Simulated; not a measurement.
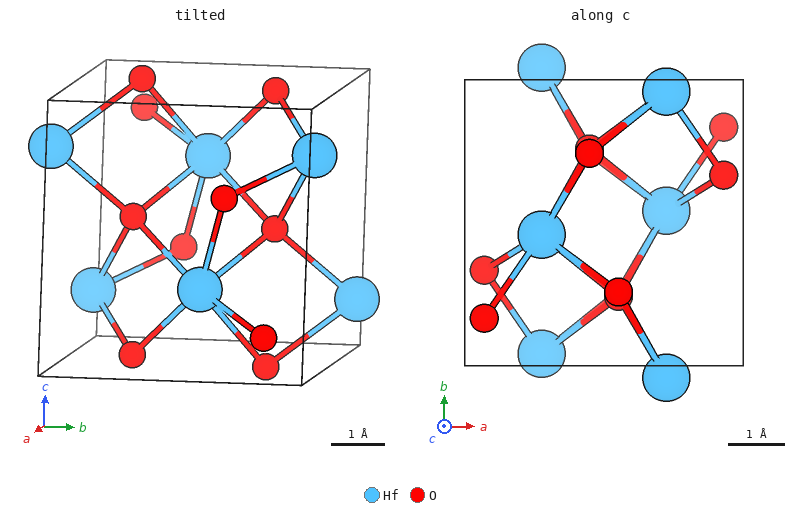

The image is a ball-and-stick drawing of a crystal, viewed slightly off an axis and along the c axis. The edges of the conventional unit cell are marked.

HfO$_{2}$, space group P2_1/c (No. 14), a = 5.114 Å, b = 5.181 Å, c = 5.295 Å, α = 90.00°, β = 99.46°, γ = 90.00°. The cell started as a structure listed in the Materials Project. Earlier steps of the study, as a rule a relaxation of our own, may have changed the cell and positions, so they can lie some per cent off the listed ones. A calculation with the program used it as input.

This one geometry was computed with an electronic-structure code (DFT, plane waves, PAW) at five levels of theory: PBE, r2SCAN, HSE06, PBE with spin-orbit coupling and PBE0. It was relaxed beforehand with r2SCAN.

Which level gives the highest pressure at this volume, and what does that say about its equilibrium volume?

Highest: PBE (5.6 GPa) and PBE with spin-orbit coupling (5.3 GPa), which points to the largest equilibrium volume. Lowest, with the smallest volume: r2SCAN (0.0 GPa), HSE06 (0.0 GPa) and PBE0 (0.1 GPa). Levels within 0.5 GPa of each other can't be told apart.

How does the band gap change with the level of theory?

PBE with spin-orbit coupling: a gap of 4.09 eV, indirect; PBE: a gap of 4.09 eV, indirect; r2SCAN: a gap of 4.60 eV, indirect; HSE06: a gap of 5.69 eV, indirect; PBE0: a gap of 6.45 eV, indirect.

Collect the results in a table.

| level | cutoff (eV) | k-mesh of the run's cell | gap (eV) | pressure (GPa) |
| --- | --- | --- | --- | --- |
| PBE | 420 | 6×6×6 | 4.09 | 5.6 |
| r2SCAN | 500 | 6×6×6 | 4.60 | 0.0 |
| HSE06 | 420 | 4×4×4 | 5.69 | 0.0 |
| PBE with spin-orbit coupling | 420 | 6×6×6 | 4.09 | 5.3 |
| PBE0 | 420 | 4×4×4 | 6.45 | 0.1 |

Gaps are taken on the k-mesh, the band path or extra points of each run.

Time and hardware: 5 timed runs behind this (inputs of 12 atoms) took 9.7 s to 1.7 min of wall time each (median 25 s), on one NVIDIA H100 GPU, with 2 threads of AMD EPYC 7R13 (Zen 3). For example: PBE band structure, 9.7 s; r2SCAN single point, 14 s; PBE0 single point, 91 s; HSE06 single point, 1.7 min. The times give a sense of scale, and aren't a controlled comparison. The hosts were shared, so the times are rough. The program was a development build.
